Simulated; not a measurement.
TiSb

```
Ti Sb
1.0
     3.88162    0.00000    0.00000
    -1.94081    3.36158    0.00000
     0.00000    0.00000    6.13863
Ti Sb
2 2
Direct
  0.00000 0.00000 0.00000
  0.00000 0.00000 0.50000
  0.33333 0.66667 0.25000
  0.66667 0.33333 0.75000
```

Space group P6₃/mmc; changed on purpose from its base cell (volume × 0.94, shape and atoms relaxed); computed pressure about 7 GPa in this cell; computed without spin polarisation.

The calculation used an electronic-structure code, DFT PBEsol, scalar-relativistic, plane waves, PAW.

**Predict the valence pseudo-density and electron localisation function between the atoms.**

Ti–Sb (2.72 Å): ρ at the midpoint is about 0.34 e/Å³; the ELF reaches about 0.55 near the midpoint.

**Does the calculation give a band gap?**

It has no gap at the Fermi level at this level of theory.

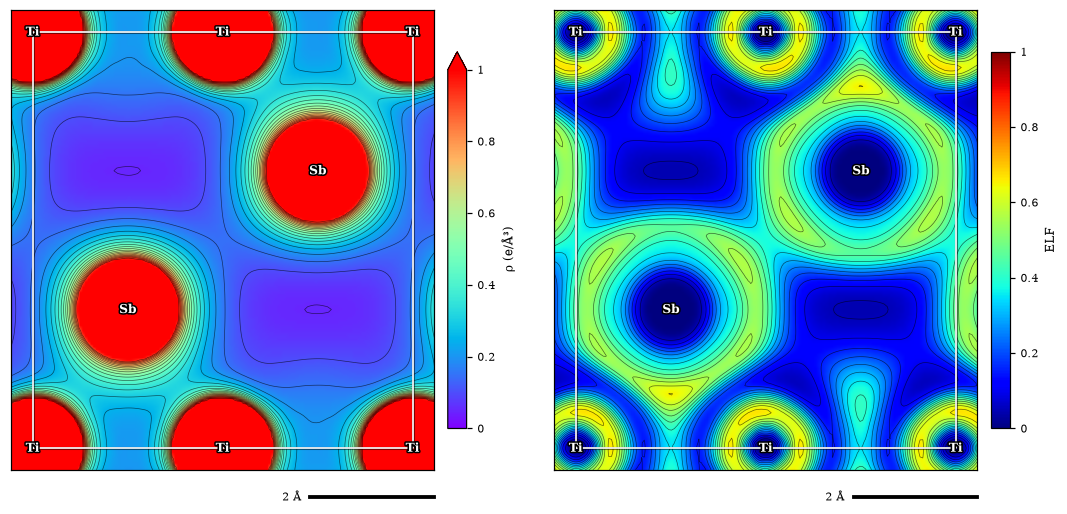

Computed valence pseudo-density and electron localisation function on the (110) plane of the conventional cell, in this order. 

The density is the valence pseudo-density of a PAW calculation; it isn't the true density close to the nuclei.

A run of the PBEsol fixed-volume relaxation behind this (4 atoms in its input) took 39 s (wall time) on one thread of Arm Neoverse V2, with a peak memory of 0.49 GiB. The host was shared with other jobs. The program was a development build.
